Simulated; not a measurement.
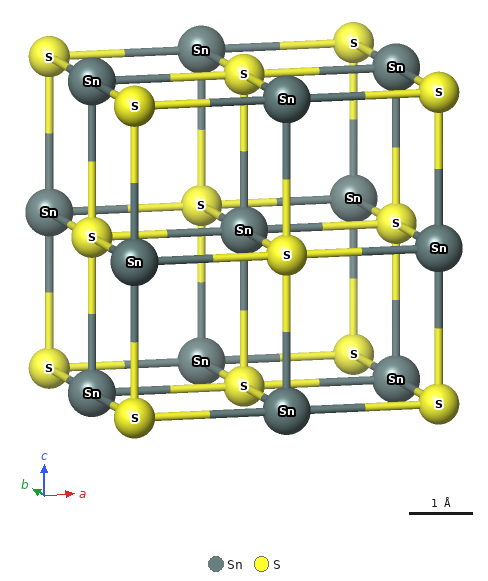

Phonons of a crystal of SnS relaxed at 50 GPa, at the zone centre. The picture is a ball-and-stick view of the conventional cell (4 times the calculation's cell), seen slightly off an axis. Lengths and directions refer to the drawn axes.

The calculation used DFT LDA, scalar-relativistic, plane waves, PAW.

Input file:
```yaml
crystal:
  lattice:
    - [0.0, 2.517852725, 2.517852725]
    - [2.517852725, 0.0, 2.517852725]
    - [2.517852725, 2.517852725, 0.0]
  atoms:
    - { symbol: Sn, position: [0.5, 0.5, 0.5] }
    - { symbol: S, position: [0.0, 0.0, 0.0] }
basis:
  ecutwfc: 420
kpoints:
  mp_grid: { grid: [14, 14, 14] }
hamiltonian:
  xc: lda
scf:
  occupations: { method: fermi_dirac, width: 0.15 }
output:
  eigenvalues: true
phonons:
  method: dfpt
  eigenvectors: true
```

Launched with:
```bash
dft run input.yaml --threads 1 --pin off --max-ram 3072MiB --backend cpu --events-out ev --progress --plain --runs-dir out
```

The frequencies depend somewhat on the k-mesh and the smearing.

Which optical modes does it have, at what frequencies, and is it stable there?

Answer. The calculation's cell holds 2 atoms, so there are 3 optical modes, in 1 level. The optical modes span T₁u. No level is unstable.

```
level  symmetry  frequency (cm⁻¹)         activity
    1       T₁u               274  infrared-active
```

In this calculation the crystal has no gap, so free carriers would screen its infrared response.

The displacement patterns (one member of each degenerate set):

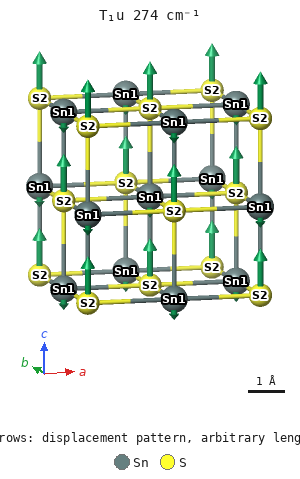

Run time: the LDA phonon run behind this took 20 s on one thread of Intel Xeon Platinum 8488C (Sapphire Rapids), with a peak memory of 0.7 GiB. The host was shared, and the program was a development build.
